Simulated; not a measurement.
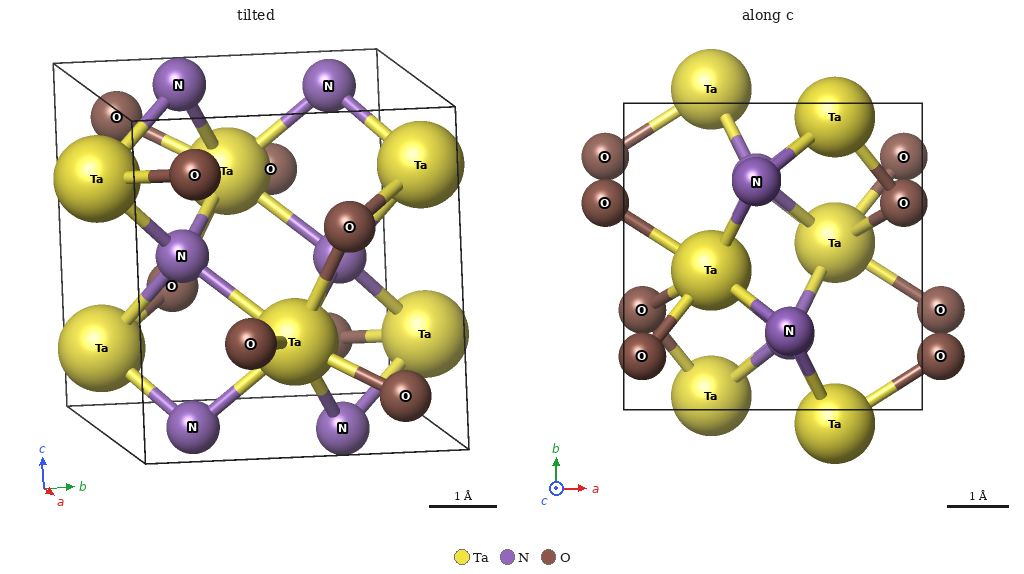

The figure gives a ball-and-stick picture of the atoms, viewed slightly off an axis and along the c axis. The wireframe shows the conventional unit cell.

TaNO, space group P2_1/c (No. 14), a = 4.971 Å, b = 5.035 Å, c = 5.186 Å, α = 90.00°, β = 99.64°, γ = 90.00°. The structure was taken from a structure as deposited in the Crystallography Open Database. Earlier steps of the study may have refined or changed the cell and positions. The program was used for an electronic-structure calculation on it.

This one geometry was computed with an electronic-structure code (DFT, plane waves, PAW) at six levels of theory: PBE0, PBE with spin-orbit coupling, LDA, r2SCAN, PBE and dielectric-dependent PBE0 (fraction 1/eps_inf of PBE). It was relaxed beforehand with r2SCAN.

Question: Which level gives the highest pressure at this volume, and what does that say about its equilibrium volume?

Answer: Highest: PBE with spin-orbit coupling (5.5 GPa) and PBE (5.8 GPa), which points to the largest equilibrium volume. Lowest, with the smallest volume: LDA (-8.6 GPa). Levels within 0.5 GPa of each other can't be told apart.

Question: How does the band gap change with the level of theory?

Answer: LDA: a gap of 1.86 eV, indirect; PBE with spin-orbit coupling: a gap of 1.98 eV, indirect; PBE: a gap of 1.98 eV, indirect; r2SCAN: a gap of 2.35 eV, indirect; dielectric-dependent PBE0 (fraction 1/eps_inf of PBE): a gap of 2.84 eV, indirect; PBE0: a gap of 3.88 eV, indirect.

Question: Collect the results in a table.

Answer:
| level | cutoff (eV) | k-mesh of the run's cell | gap (eV) | pressure (GPa) |
| --- | --- | --- | --- | --- |
| PBE0 | 420 | 4×4×4 | 3.88 | -2.0 |
| PBE with spin-orbit coupling | 420 | 6×6×6 | 1.98 | 5.5 |
| LDA | 420 | 6×6×6 | 1.86 | -8.6 |
| r2SCAN | 500 | 6×6×6 | 2.35 | 0.0 |
| PBE | 420 | 6×6×6 | 1.98 | 5.8 |
| dielectric-dependent PBE0 (fraction 1/eps_inf of PBE) | 420 | 4×4×4 | 2.84 | 2.1 |

Gaps are taken on the k-mesh, the band path or extra points of each run.

Run times: 6 timed runs behind this (inputs of 12 atoms) took 3 to 93 s of wall time each (median 16 s), on 4 threads of AMD EPYC 9R45 (Zen 5). For example: LDA single point, 3 s; PBE band structure, 4.2 s; r2SCAN single point, 6.7 s; PBE0 single point, 77 s. Launch command: `dft run input.yaml --threads 4 --pin off --max-ram 7372MiB --backend cpu --events-out ev --progress --plain --runs-dir out`. Each time covers all that its run computed. The hosts were shared, and the program was a development build.
